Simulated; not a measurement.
ZnSi$_{31}$: several calculations on one system

### Relaxation

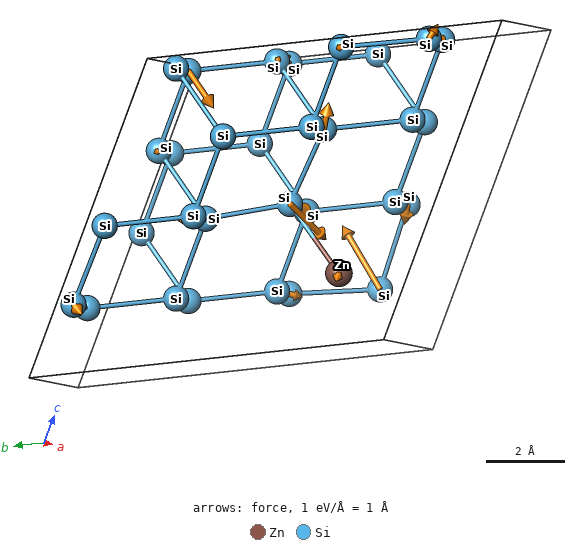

Starting geometry of a defect cell of composition ZnSi$_{31}$ with the computed forces as orange arrows. The picture is a ball-and-stick view of the cell of the calculation (origin shifted), seen from a free direction.

Case: Zn on a Si site (a), charge +0, atoms relaxed at the host's cell.

Level of theory: DFT LDA, scalar-relativistic, plane waves, PAW. (plane-wave cutoff 420 eV; k-point mesh 3 × 3 × 3; occupations gaussian; smearing width 0.02 eV; no spin polarisation; atoms relaxed in a fixed cell; force threshold 0.025 eV/Å; at most 45 steps)

What follows when this structure is relaxed?

Answer. It isn't relaxed: the largest force vector, on a Si atom, is 2.03 eV/Å. The final displacements follow the starting forces only in part (cosine between the two patterns 0.66). A Si atom moves most: 0.17 Å roughly along [−1 −3 −2]. By element the largest moves are Si 0.17 Å, Zn 0.12 Å. The cell doesn't change. Near-neighbour distances that change, for instance: Si–Si 2.201 → 2.332 Å, Si–Si 2.240 → 2.341 Å, Si–Si 2.428 → 2.341 Å, Si–Zn 2.424 → 2.346 Å. Among the angles between lasting bonds that change: Si–Si–Si 116.6° → 109.4°, Zn–Si–Si 102.5° → 109.6°, Zn–Si–Si 116.2° → 109.6°. The energy falls by 0.297 eV per cell of the calculation in 8 accepted moves (10 points after the start). The largest force component goes from 1.6 to 0.0017 eV/Å. The line search rejected the trial steps at points 3, 5 of the run, counted from 0.

### Relaxation

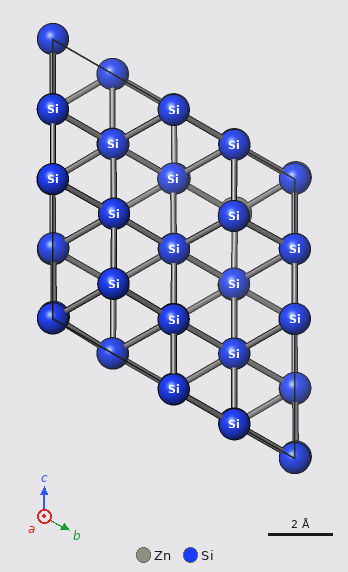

This is the input geometry for a relaxation of a defect cell of composition ZnSi31 (cell charge −1). A ball-and-stick model of the cell of the calculation, seen along the a axis.

Case: Zn on a Si site (a), charge -1, atoms relaxed at the host's cell.

Computed with DFT LDA, scalar-relativistic, plane waves, PAW.

Input
```yaml
crystal:
  lattice:
    - [-5.401942276, -5.401942276, 5.401942276]
    - [5.401942276, -5.401942276, -5.401942276]
    - [5.401942276, 5.401942276, 5.401942276]
  atoms:
    - { symbol: Zn, position: [0.2544863074, 0.7546301685, 0.7544761968], spin: 0.2 }
    - { symbol: Si, position: [0.0011012587, 0.7513566487, -0.0019600097] }
    - { symbol: Si, position: [0.5015196571, 0.4986448297, 0.7510145405] }
    - { symbol: Si, position: [0.2514156137, 0.500326184, 0.0002067165] }
    - { symbol: Si, position: [-0.0009661434, 0.5001422624, 0.247047389] }
    - { symbol: Si, position: [0.7502601026, 0.7508051779, 0.2504250197] }
    - { symbol: Si, position: [0.4973482889, 0.7502568963, 0.5007073659] }
    - { symbol: Si, position: [-0.0024682387, 0.0014435993, 0.7498349642] }
    - { symbol: Si, position: [0.7502700187, 0.2508050277, 0.750423703] }
    - { symbol: Si, position: [0.4994386142, 0.2475788407, 0.000154971] }
    - { symbol: Si, position: [0.2502803892, 0.2508029574, 0.2504279508] }
    - { symbol: Si, position: [0.0032224112, 0.2540102625, 0.5028176966] }
    - { symbol: Si, position: [0.7500147238, 0.502156141, 0.5006262935] }
    - { symbol: Si, position: [0.7505328041, 0.0012545086, 0.0020335575] }
    - { symbol: Si, position: [0.5030007002, 0.0029470834, 0.2538152062] }
    - { symbol: Si, position: [0.2491379515, -0.0005570335, 0.4988301718] }
    - { symbol: Si, position: [0.2442729234, 0.7486944915, 0.4959620289], spin: 0.2 }
    - { symbol: Si, position: [-0.0043612757, 0.7490285013, 0.7424786975], spin: 0.2 }
    - { symbol: Si, position: [0.4990681014, 0.5006431581, 0.5005808354] }
    - { symbol: Si, position: [0.2567069022, 0.5044846223, 0.7541806244], spin: 0.2 }
    - { symbol: Si, position: [0.0004916485, 0.5008513345, -0.0022586405] }
    - { symbol: Si, position: [0.7507910586, 0.7506415066, 0.0004827881] }
    - { symbol: Si, position: [0.5004612584, 0.7509443049, 0.2510842593] }
    - { symbol: Si, position: [7.07734e-05, 0.0012535602, 0.5003699942] }
    - { symbol: Si, position: [0.7530198564, 0.2537135383, 0.5031153262] }
    - { symbol: Si, position: [0.5000631058, 0.2478982679, 0.7502689068] }
    - { symbol: Si, position: [0.2499500542, 0.2494336728, 0.0002695282] }
    - { symbol: Si, position: [0.0014874959, 0.2521545944, 0.2514762388] }
    - { symbol: Si, position: [0.7497564278, 0.5003471873, 0.2497554715] }
    - { symbol: Si, position: [0.7475462853, 0.0007677418, 0.7506000268] }
    - { symbol: Si, position: [0.5028865335, 0.0048352405, 0.0091308693], spin: 0.2 }
    - { symbol: Si, position: [0.2505801171, 0.0009630483, 0.2493866617] }
  host:
    lattice:
      - [0.0, 2.700971138, 2.700971138]
      - [2.700971138, 0.0, 2.700971138]
      - [2.700971138, 2.700971138, 0.0]
    atoms:
      - { symbol: Si, position: [0.75, 0.75, 0.75] }
      - { symbol: Si, position: [0.5, 0.5, 0.5] }
total_charge: -1
basis:
  ecutwfc: 420
  xc_grid: 2
kpoints:
  mp_grid: { grid: [3, 3, 3], shift: [0.0, 0.0, 0.0] }
hamiltonian:
  xc: lda
scf:
  occupations: { method: gaussian, width: 0.02 }
output:
  forces: true
  stress: false
  eigenvalues: true
  populations: true
  charged_corrections:
    defect_position: [0.25, 0.75, 0.75]
    epsilon: [[13.2637, 0.0, 0.0], [0.0, 13.2637, 0.0], [0.0, 0.0, 13.2637]]
  write_density: true
  write_potential: true
  elf: true
  volumetric_format: npy
magnetization:
  spin_polarized: true
relax:
  adjacent_minimum: "off"
  f_tol: 0.025
  max_steps: 45
```

Run as
```bash
dft run input.yaml --threads 4 --pin off --max-ram 8192MiB --backend cpu --events-out ev --progress --plain --runs-dir out
```

Q: Predict the outcome.

A: The energy falls by 86.4 meV per cell of the calculation in 2 accepted moves (3 points after the start). The largest force component goes from 0.67 to 0.0093 eV/Å. 1 step only repeated the SCF at the same geometry. Si31 moves most: 0.083 Å roughly along [−1 −1 −2]. Largest moves by element: Si 0.083 Å, Zn 0.035 Å. The cell stays as it was. Near-neighbour distances that change, for instance: Zn1–Si17 2.370 → 2.316 Å, Si13–Si18 2.291 → 2.331 Å, Si2–Si18 2.367 → 2.331 Å, Zn1–Si20 2.347 → 2.316 Å. Bond angles that change, for instance: Si17–Zn1–Si18 105.9° → 109.4°, Si10–Si31–Si15 111.5° → 108.5°, Zn1–Si31–Si14 107.4° → 110.4°. The program noted that the starting moments weren't kept.

History of the run:

| step | E − E(0), meV/atom | largest force component, eV/Å | note |
| --- | --- | --- | --- |
| 0 | 0.00 | 0.6678 |  |
| 1 | -2.33 | 0.2420 |  |
| 2 | -2.70 | 0.0093 |  |
| 3 | -2.70 | 0.0093 | same geometry, SCF repeated |

The end point in the same view:

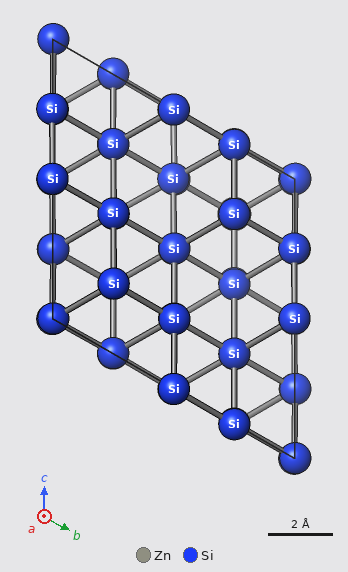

Limits of the set-up: the cell is charged, on a uniform background, and energies carry no finite-size correction.

### Defect

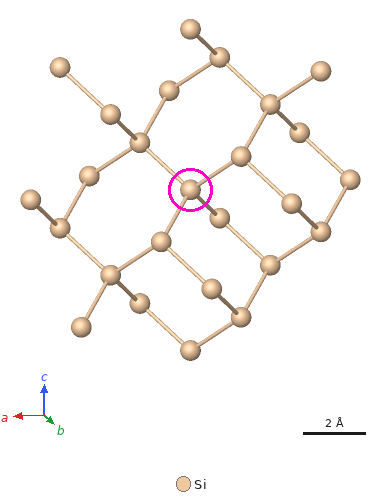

Perfect Si. A ball-and-stick model of the atoms within 6.0 Å of one point, in a slice 4.2 Å thick across the line of sight, seen from a free direction.

Level of theory: DFT LDA, scalar-relativistic, plane waves, PAW. Settings: plane-wave cutoff 420 eV; k-point mesh 3 × 3 × 3; occupations gaussian; smearing width 0.02 eV; no spin polarisation. The cell is small and the k-mesh coarse, so the numbers are rough. The axes drawn are those of the host's conventional cell.

A silicon atom is replaced by zinc at the ringed place, in charge state 0. The supercell has 32 sites, and the atoms are relaxed at the host's cell.

Predict the relaxed surroundings of the defect.

In the host the Si atom has 4 Si at 2.34 Å; the Zn atom ends with 4 Si at 2.35 Å. Of the host's atoms, a silicon atom moves furthest from its site, by 0.04 Å.

The relaxed defect, seen from the same direction:

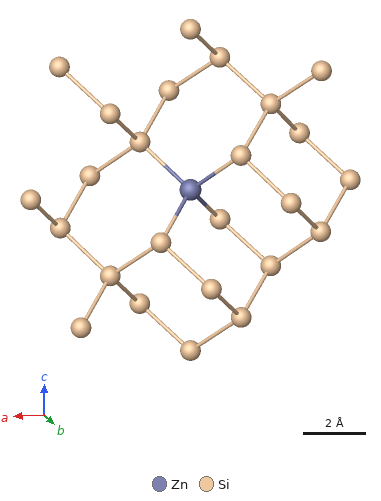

Wall time of the runs with 32 atoms in the input, where recorded: LDA single point, 22 s; LDA relaxation (2 runs), 6.8 to 9 min each. They ran on 4 threads of Intel Xeon at 2.1 GHz (Emerald Rapids). Each time covers all that its run computed. The machines were shared with other jobs. The program was a development build.
